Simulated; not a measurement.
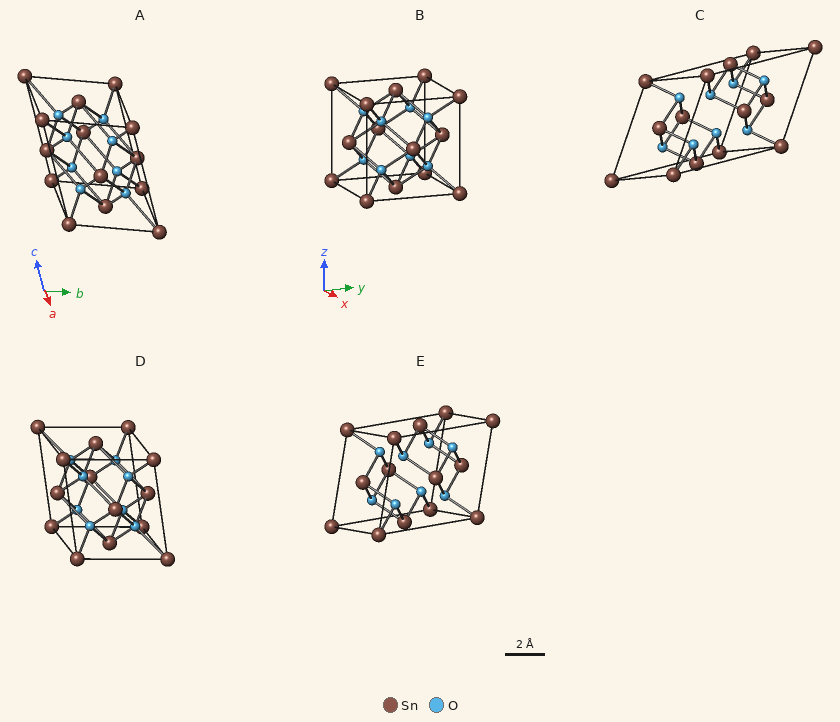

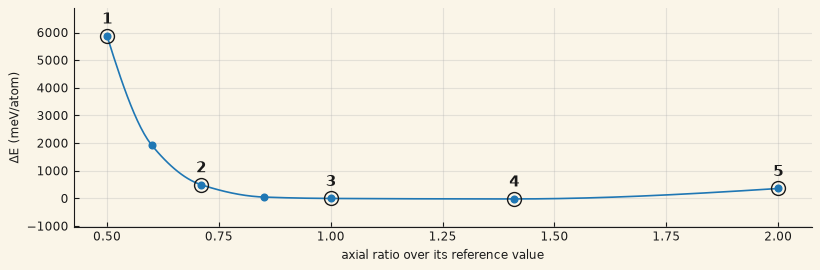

Energy scan for solid SnO2 (Fm-3m), in which the ratio of the cell's length along [111] to its lengths across, counted as 1 for the reference, is changed at fixed volume (a trigonal path), with the atoms kept at their fractional coordinates. x, y and z are the Cartesian axes of the input. The frames are shuffled; the numbered points of the plot belong to them. The picture is a ball-and-stick view of the conventional cell (4 times the calculation's cell), seen slightly off an axis. Lengths and directions refer to the drawn axes.

Method: DFT PBE, scalar-relativistic, plane waves, PAW. (plane-wave cutoff 420 eV; k-point mesh 18 × 18 × 18; occupations gaussian; smearing width 0.15 eV; no spin polarisation). Energies (free energies at the smearing named) are counted from the relaxed crystal.

Q: Match the frames to the points.

A: Point 1 is frame A (the relative ratio 0.50, 5876 meV/atom); 2 is frame D (the relative ratio 0.71, 498 meV/atom); 3 is frame B (the relative ratio 1.00, 0 meV/atom); 4 is frame E (the relative ratio 1.41, −18 meV/atom); 5 is frame C (the relative ratio 2.00, 360 meV/atom). Of the computed points the lowest is at the relative ratio 1.41, −18 meV/atom. At the ends of the scan the energy is 5876 meV/atom (0.50) and 360 meV/atom (2.00). The distortion takes the space group from Fm-3m to R-3m. At the relative ratio 2.00 the cell of the drawing goes a 5.143 → 5.773 Å, b 5.143 → 5.773 Å, c 5.143 → 5.773 Å, α 90.0° → 60.0°, β 90.0° → 60.0°, γ 90.0° → 60.0°.

Cost: 7 of the runs behind this (PBE single point; inputs of 3 atoms) took 7 to 18 s of wall time each (median 17 s), on one thread of Intel Xeon Platinum 8259CL (Skylake/Cascade Lake). Launch command: `dft run input.yaml --threads 1 --pin off --max-ram 2560MiB --backend cpu --events-out ev --progress --plain --runs-dir out`. The hosts were shared, so the times are rough. The program was a development build.
